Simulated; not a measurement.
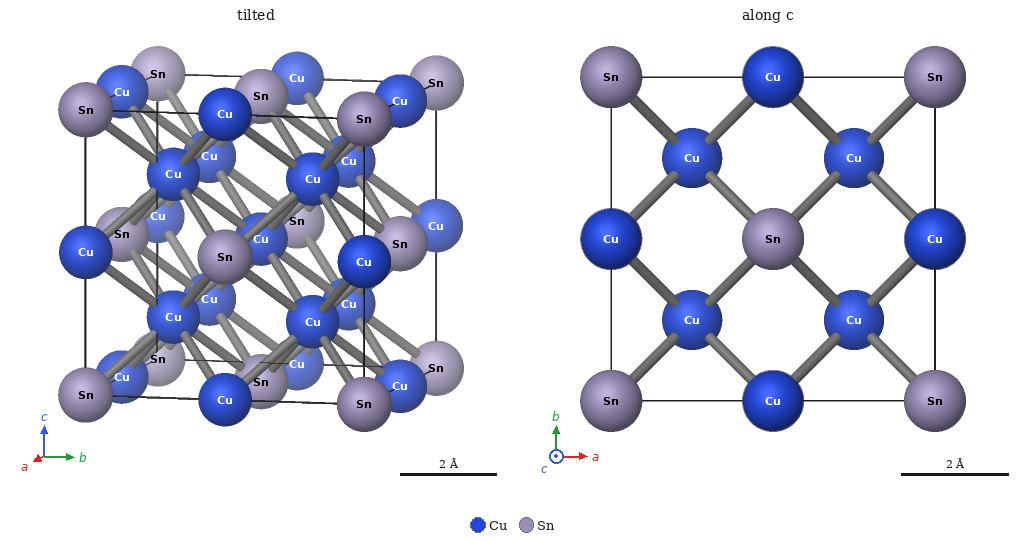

The figure gives a ball-and-stick picture of the atoms, viewed slightly off an axis and along the c axis. The parallelepiped is the conventional unit cell.

Caption:

- Formula: Cu3Sn.
- The lattice is face-centred cubic and the space group Fm-3m (No. 225).
- The structure is of the kind named D0₃ (BiF₃ or Fe₃Al type).
- Atoms per cell: 16 (12 Cu, 4 Sn).
- Sn is linked to eight Cu in a cubic arrangement at about 2.6 Å. Cu takes two kinds of site: 4b with eight Cu in a cubic arrangement at about 2.6 Å; 8c with four Cu and four Sn in a cubic arrangement (about 2.6 Å to Cu, 2.6 Å to Sn).
- The bonds build a three-dimensional framework.

Provenance: a structure listed in the Materials Project. The cell was then strained or its atoms displaced on purpose. The atoms were relaxed in a fixed cell with the program, DFT PBE, scalar-relativistic, plane waves, PAW.

At this level of theory the cell isn't at rest (compressed, at 7 GPa), so its distances can differ from those at equilibrium, the more so the softer the solid.

The PBE elastic-constant run behind this (4 atoms in its input) took 5.3 min of wall time on one thread of Arm Neoverse V1, with a peak memory of 0.78 GiB. Command: `dft run input.yaml --threads 1 --pin off --max-ram 3072MiB --backend cpu --events-out ev --progress --plain --runs-dir out`. The host was shared, and the program was a development build.
